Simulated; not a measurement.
**Energy of Pb along a strain of the cell**

System: Pb (1 atom in the cell).
Method: Kohn-Sham DFT of a periodic cell, PBE, built-in PAW, no spin polarisation.

The 5 runs differ only in the geometry, by a strain of the cell at fixed fractional positions. Against run 3, the strain is εzz = η. The structure derives from an entry of the Crystallography Open Database.

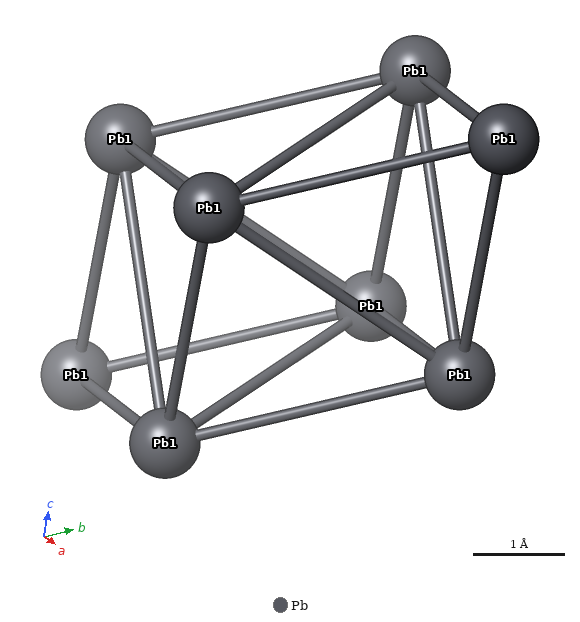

Figure 1. The structure of run 3 (ball-and-stick view of the reduced cell, seen slightly off an axis; atoms are numbered from 1 in the order of the input). An atom can appear more than once, as a periodic image.

**Input of run 3**
```yaml
crystal:
  lattice:
    - [0.01933363, 2.46286993, 2.4773394736]
    - [2.50285714, -0.00674656, 2.5036804655]
    - [2.4813249, 2.46741788, 0.0149335368]
  atoms:
    - { symbol: Pb, position: [0.0, 0.0, 0.0] }
hamiltonian:
  xc: pbe
  pseudopotentials: { kind: paw }
kpoints:
  mp_grid: { grid: [8, 8, 8] }
scf:
  occupations: { method: fermi_dirac, width: 0.05 }
output:
  forces: true
  stress: true
  eigenvalues: true
```

Command:
```bash
dft run input.yaml --threads 2 --pin off --max-ram 5632MiB --backend cpu --events-out ev --progress --plain --runs-dir out
```

Lattice vectors (Å) and fractional positions of run 3:
```
   0.019334    2.462870    2.477339
   2.502857   -0.006747    2.503680
   2.481325    2.467418    0.014934
Pb  0.000000  0.000000  0.000000
```

Run 2 differs from it as follows:
```diff
-    - [0.01933363, 2.46286993, 2.4773394736]
-    - [2.50285714, -0.00674656, 2.5036804655]
-    - [2.4813249, 2.46741788, 0.0149335368]
+    - [0.01933363, 2.46286993, 2.45281136]
+    - [2.50285714, -0.00674656, 2.47889155]
+    - [2.4813249, 2.46741788, 0.01478568]
```

**Results, with one run withheld**

| run | strain parameter η (%) | free energy per atom, from the lowest run given (meV) | pressure (GPa) |
| --- | --- | --- | --- |
| 1 | −1.9802 | 19.68 | 3.47 |
| 2 | −0.9901 | ? | ? |
| 3 | 0.0000 | 8.31 | 2.41 |
| 4 | 0.9901 | 4.41 | 1.89 |
| 5 | 2.9703 | 0.00 | 0.92 |

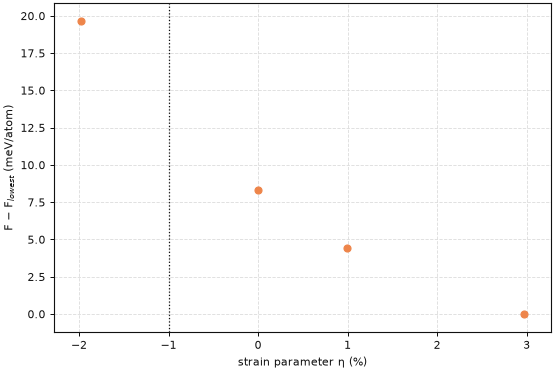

Figure 2. Free energy per atom of the runs given; the dotted line marks run 2.

What should run 2 give?

A quadratic polynomial in the coordinate, fitted to the 4 runs given, misses them by at most 0.02 meV per atom. With x = η − 0.4950, it reads F = 6.2152 − 3.974 x + 0.59166 x² (meV per atom). At run 2 it gives 13.42 meV per atom, and the run itself gives 13.38. The fit has no minimum inside this range.

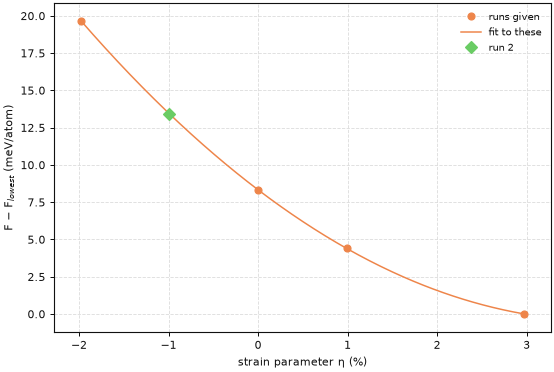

Figure 3. The fit and the withheld run.

**Output, shortened to warnings, some set-up lines, iterations and results (run 2)**
```
Basis set: ecut = 420 eV, 587 PW (Γ), exchange–correlation on 48×48×48 points (8 copies of the dense FFT grid, shifted against one another)
Symmetry: 2 space group operations
k-points: 260 of 512
Initial density: superposition of atomic densities (neutral atoms: chi_scale 0, normalization atom), corrected by the library's trained network
[...]
SCF iter   1: F=—  HF=-11906.414593 eV  |F-HF|=—  |Δ(HF+E_count)|=         —  Δρ=7.30e-4  dr2=1.18e-4  ethr=1.77e-3  ⟨swp⟩=6.0  Hψ=19309  notcnv=0
SCF iter   2: F=—  HF=-11906.414218 eV  |F-HF|=—  |Δ(HF+E_count)|=   3.75e-4  Δρ=6.18e-4  dr2=5.91e-5  ethr=8.42e-7  ⟨swp⟩=2.0  Hψ=6831  notcnv=0
SCF iter   3: F=—  HF=-11906.414232 eV  |F-HF|=—  |Δ(HF+E_count)|=   1.36e-5  Δρ=1.20e-4  dr2=5.31e-6  ethr=4.22e-7  ⟨swp⟩=2.0  Hψ=4653  notcnv=0
SCF iter   4: F=—  HF=-11906.414232 eV  |F-HF|=—  |Δ(HF+E_count)|=   2.72e-8  Δρ=4.40e-5  dr2=6.17e-7  ethr=3.79e-8  ⟨swp⟩=2.6  Hψ=4517  notcnv=0
SCF iter   5: F=-11906.414232 eV  HF=-11906.414232 eV  |F-HF|=4.55e-9  |Δ(HF+E_count)|=   2.67e-7  Δρ=5.74e-6  dr2=6.40e-9  ethr=4.40e-9  ⟨swp⟩=2.0  Hψ=4482  notcnv=0
SCF iter   6: F=-11906.414232 eV  HF=-11906.414232 eV  |F-HF|=1.11e-10  |Δ(HF+E_count)|=  9.15e-10  Δρ=5.94e-7  dr2=8.74e-11  ethr=4.57e-11  ⟨swp⟩=3.4  Hψ=12848  notcnv=0
SCF 1 converged in 6 iterations: F = -11906.414232 eV  dr2 = 8.74e-11
SCF converged after 6 iterations
Free energy (F): -11906.414232 eV
Harris-Foulkes:  -11906.414232 eV  (|F-HF|=1.11e-10)
Internal energy: -11906.410980 eV  (E = F + TS)
E sigma→0 (E₀):  -11906.412606 eV
Entropy (-TS):   -0.003252 eV (-3.252 meV/atom)
Fermi energy:    11.036844 eV
--- Per-component energies (eV) ---
  E_band       = -35.416687
  E_kinetic    = 289.233521
  E_local      = -1010.967602  (includes V_loc(G=0)·N_el)
  E_nonlocal   = 349.529672
  E_hartree    = 402.071714
  E_xc         = -221.002700
  E_vxc        = -132.787581  (∫ρ·V_xc dr)
  E_paw        = -10405.452255  (= ΣΔE_a)
  E_vpaw       = -334.567813  (= ΣTr[D̂ρ^β])
  E_aug_tail   = 0.000048  (compensation charges beyond the density's cutoff)
  E_ewald      = -1309.823378
  E_smearing   = -0.003252  (= −TS)
  E_closure    = 0.000000  (closes the sum)
  Σ components = -11906.414232   (vs F -11906.414232, Δ=0.00e0)
--- Forces (eV/Å), atoms counted from 1 ---
  atom   1  Pb     0.00000000     0.00000000     0.00000000
  max |Σ_I F_I| component: 0.00e0 eV/Å
--- Stress (GPa, compression-positive) ---
        2.902368       0.039466      -0.437220
        0.039466       2.870215       0.134014
       -0.437220       0.134014       3.018538
  P = ⅓ Tr σ = 2.9304 GPa (29.304 kbar)
```

Notes: Spin–orbit coupling is left out, which matters for Pb.

Cost: 5 timed runs behind this (PBE single point) took 2.5 to 2.6 s of wall time each (median 2.5 s), on 2 threads of Arm Neoverse V1. The hosts were shared, so the times are rough. The program was a development build.
